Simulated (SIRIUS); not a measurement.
System: CsCl-type PdIn, space group Pm-3m (No. 221), 2 atoms in the cell.

```xyz
2
Lattice="3.2719 0.0000 0.0000 0.0000 3.2719 0.0000 0.0000 0.0000 3.2719" Properties=species:S:1:pos:R:3 pbc="T T T"
In    0.0000    0.0000    0.0000
Pd    1.6359    1.6359    1.6359
```

Level of theory: PBE, all-electron FP-LAPW, spin-orbit coupling, no magnetisation, 8×8×8 k mesh, Fermi-Dirac smearing of 0.05 eV; code SIRIUS.

What will the band structure look like? The path is Γ–X–M–Γ–R–X.

A metal: 4 spinor bands cross the Fermi level along this path (the two partners of a degenerate pair count as two). Bands cross the Fermi level on Γ–X, M–Γ, Γ–R and R–X, and not on X–M. At M the nearest levels lie 1.62 eV below and 1.54 eV above the Fermi level.

The cell comes from a database of computed structures, and whether it is the stable form of this composition wasn't checked.

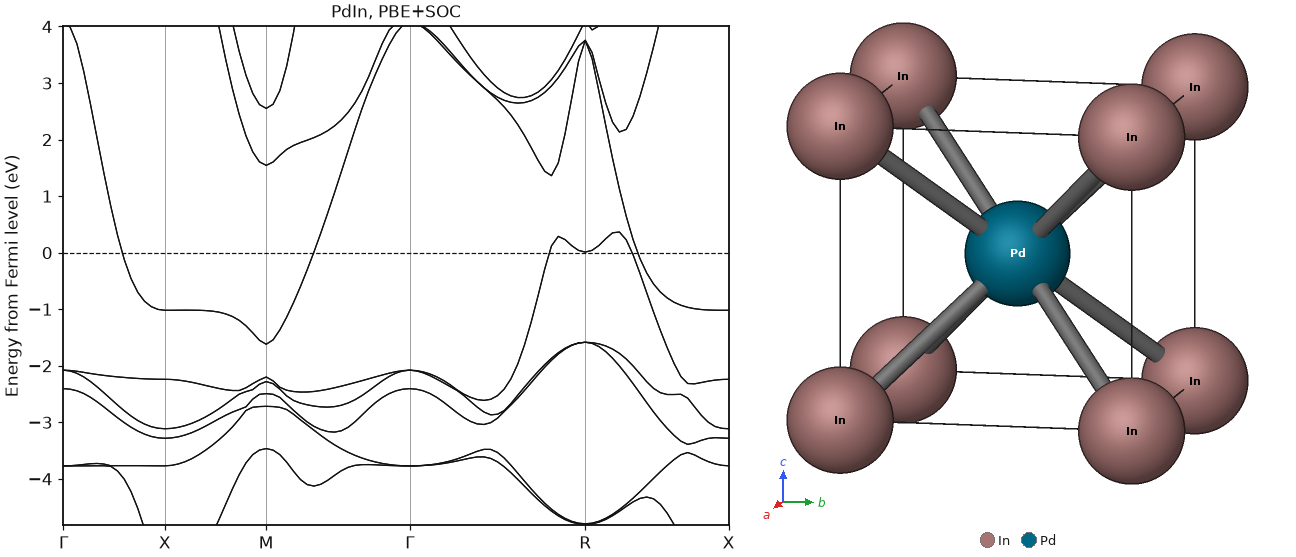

Band structure, beside the structure. Energies are counted from the Fermi level.

The PBE band structure with spin-orbit coupling behind this (2 atoms in its input) needed 2.2 min of wall time on one thread of Arm Neoverse V2. The host was shared, so the time is rough.
